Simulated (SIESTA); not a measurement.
**Energy of AgI along an even scaling of the cell**

System: AgI (P6₃mc, 4 atoms in the cell).
Method: Kohn-Sham DFT of a periodic cell, PBEsol, PseudoDojo 0.4 standard, converted to PSML, no spin polarisation (SIESTA 5.4.2).

The 7 runs differ only in the geometry, by an even scaling of the cell at fixed fractional positions. The structure derives from an entry of the Crystallography Open Database.

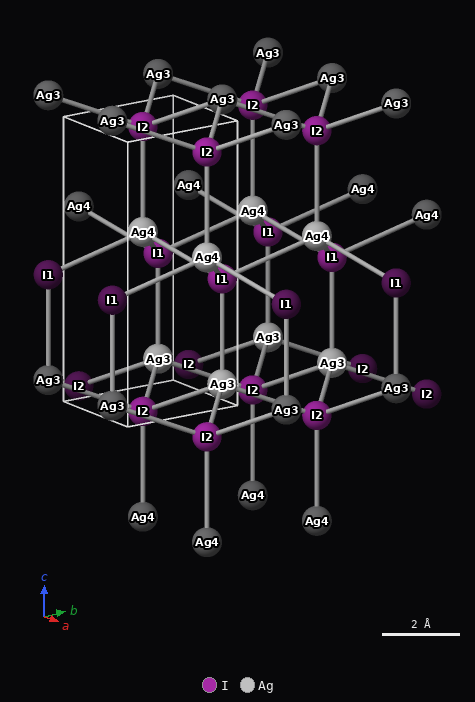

Figure 1. The structure of run 4 (ball-and-stick view of the cell of the calculation, repeated 2 × 2 × 1, seen slightly off an axis; neighbours outside the cell are drawn fainter; atoms are numbered from 1 in the order of the input). An atom can appear more than once, as a periodic image.

### Input of run 4
```
SystemName                      Iodargyrite
SystemLabel                     AgI
NumberOfSpecies                 2
NumberOfAtoms                   4
%block ChemicalSpeciesLabel
  1  53 I
  2  47 Ag
%endblock ChemicalSpeciesLabel

LatticeConstant                 1.0 Ang
%block LatticeVectors
     4.5900000000     0.0000000000     0.0000000000
    -2.2950000000     3.9750566034     0.0000000000
     0.0000000000     0.0000000000     7.5200000000
%endblock LatticeVectors
AtomicCoordinatesFormat         Fractional
%block AtomicCoordinatesAndAtomicSpecies
     0.3333333333     0.6666666667     0.5000000000  1  I
     0.6666666667     0.3333333333     0.0000000000  1  I
     0.3333333333     0.6666666667     0.1300000000  2  Ag
     0.6666666667     0.3333333333     0.6300000000  2  Ag
%endblock AtomicCoordinatesAndAtomicSpecies

%block kgrid.MonkhorstPack
    7   0   0  0.0
    0   7   0  0.0
    0   0   4  0.0
%endblock kgrid.MonkhorstPack
XC.Functional                   GGA
XC.Authors                      PBEsol
PAO.BasisSize                   DZP
PAO.EnergyShift                 0.003 Ry
Mesh.Cutoff                     800 Ry
OccupationFunction              FD
ElectronicTemperature           0.05 eV
MaxSCFIterations                120
SCF.MustConverge                false
SCF.Mixer.Method                Pulay
SCF.Mixer.Weight                0.25
SCF.Mixer.History               8
SCF.DM.Tolerance                5.0e-05
SCF.H.Tolerance                 1.0e-03 eV
WriteForces                     true
Charge.Mulliken                 end
Charge.Hirshfeld                end
Charge.Voronoi                  end
SaveRho                         true
SaveElectrostaticPotential      true
%block PAO.Basis
  Ag 5
  n=4 0 2
    2.721 0.000
  n=5 0 2
    7.906 0.000
  n=4 1 2
    3.101 0.000
  n=5 1 1
    7.906
  n=4 2 2
    5.119 0.000
%endblock PAO.Basis
```

Command:
```bash
siesta < AgI.fdf > AgI.out 2>&1
```

Run 2 has the same physical settings and fractional positions; its lattice vectors (Å) are:
```
   4.527965    0.000000    0.000000
  -2.263983    3.921333    0.000000
   0.000000    0.000000    7.418366
```

### Results, with one run withheld

| run | volume per atom (Å³) | free energy per atom, from the lowest run given (meV) | pressure (GPa) | gap on the mesh (eV) |
| --- | --- | --- | --- | --- |
| 1 | 32.243 | 11.72 | 2.22 | 1.67 |
| 2 | 32.929 | ? | ? | ? |
| 3 | 33.616 | 0.50 | 0.49 | 1.64 |
| 4 | 34.302 | 0.00 | −0.23 | 1.63 |
| 5 | 34.988 | 2.37 | −0.85 | 1.62 |
| 6 | 35.674 | 7.26 | −1.41 | 1.61 |
| 7 | 36.360 | 14.35 | −1.88 | 1.60 |

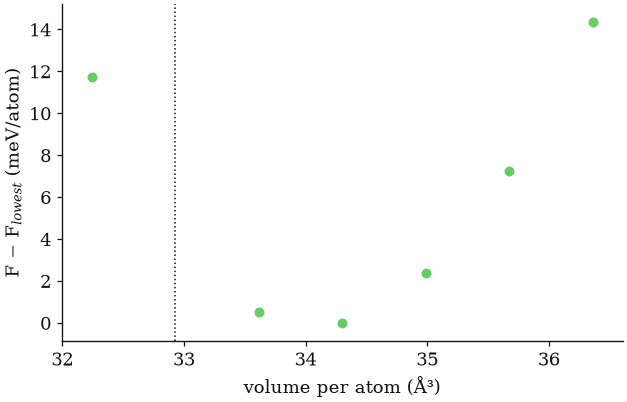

Figure 2. Free energy per atom of the runs given; the dotted line marks run 2.

What should run 2 give?

A cubic polynomial in V^(−2/3) (the Birch–Murnaghan form), fitted to the 6 runs given, misses them by under 0.01 meV per atom. With x = V^(−2/3) − 0.09439 Å⁻², it reads F = 0.36581 − 1391.7 x + 9.0023e+05 x² + 6.7333e+06 x³ (meV per atom). At run 2 it gives 4.26 meV per atom, and the run itself gives 4.26. The slope of the fit gives a pressure −dF/dV of 1.29 GPa there, and the run prints 1.29 GPa. The fit has its minimum at 34.068 Å³ per atom, where V d²F/dV² gives 34.7 GPa. Cell shape and fractional positions are held, so this is the stiffness under even scaling; the relaxed bulk modulus wasn't computed. The gap on the mesh goes, without turning, from 1.67 eV in run 1 to 1.60 eV in run 7; run 2 has 1.66 eV. These are gaps of this functional on this mesh, which can miss the band edges; they aren't the measured gap.

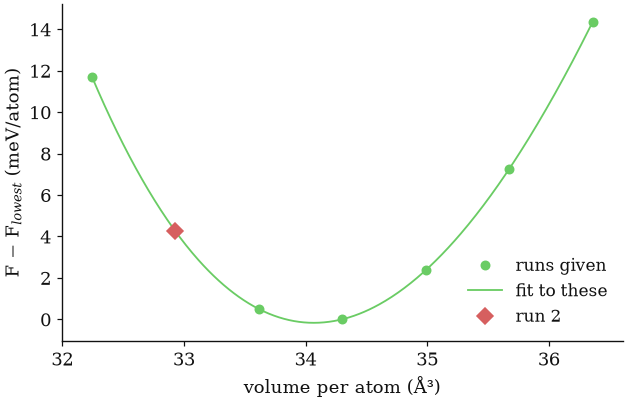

Figure 3. The fit and the withheld run.

### Some lines of the output (run 2)
```
[...]
outcell: Cell volume (Ang**3)        :    131.7180
stepf: Fermi-Dirac step function
siesta: Etot    =     -9130.044153
siesta: FreeEng =     -9130.044162
        iscf     Eharris(eV)        E_KS(eV)     FreeEng(eV)     dDmax    Ef(eV) dHmax(eV)
siesta: E_KS(eV) =            -9134.1067
siesta: E_KS - E_eggbox =     -9134.1067
siesta: Etot    =     -9134.106672
siesta: FreeEng =     -9134.106672
siesta:         Fermi =      -3.784512
siesta: Cell volume =        131.717984 Ang**3
    Orbital volume contribution        =           3.537030 eV
```

Notes: Points of doubt noted for this run: mulliken charges of long orbitals. With a small basis of atomic orbitals these values can differ much from converged plane-wave results.

Run times: 7 timed runs behind this (PBEsol single point; inputs of 4 atoms) took 63 to 91 s of wall time each (median 71 s), on one thread of AMD EPYC 7R43 (Zen 3). The hosts were shared with other jobs.
